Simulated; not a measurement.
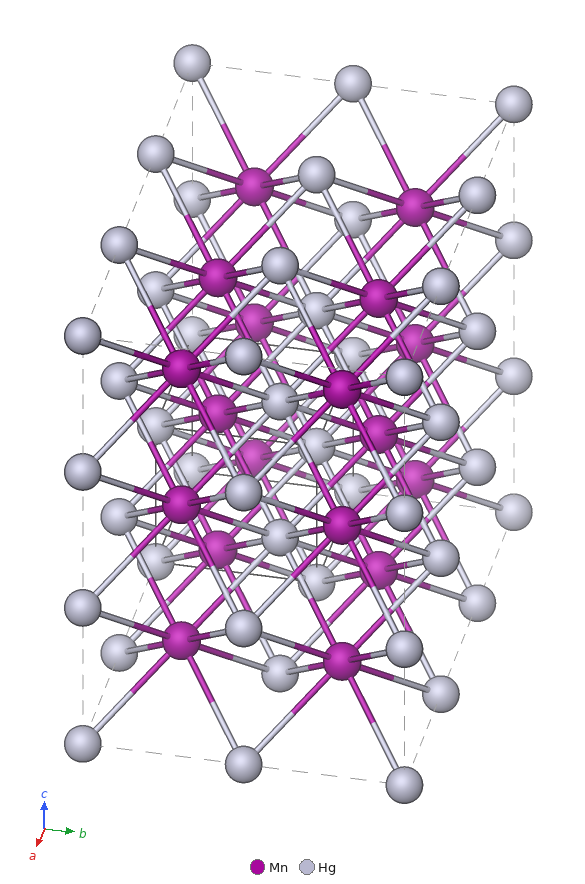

Drawn in the ball-and-stick manner and seen from a general direction. Shown are 3×2×3 repeats of the conventional unit cell, one of them outlined in solid lines. Cell: a = 3.240 Å, b = 3.240 Å, c = 3.240 Å, α = 90.00°, β = 90.00°, γ = 90.00°.

Describe the arrangement of the atoms.

The material is MnHg. Space group Pm-3m (No. 221), lattice primitive cubic. Its structure type: caesium chloride (CsCl, B2) type. One cell contains 1 Mn, 1 Hg, 2 atoms in all. Mn is coordinated by eight Hg in a cubic arrangement at about 2.8 Å. Each Hg atom is coordinated by eight Mn in a cubic arrangement at about 2.8 Å. The bonds build a three-dimensional framework.

Origin of the cell: a structure as deposited in the Crystallography Open Database. Cell shown after relaxation with DFT PBEsol, scalar-relativistic, plane waves, PAW.

Time and hardware: the PBEsol cell relaxation behind this (2 atoms in its input) took 98 s on one thread of Intel Xeon at 2.5 GHz (Skylake/Cascade Lake), with a peak memory of 0.49 GiB. The host was shared with other jobs. The program was a development build.
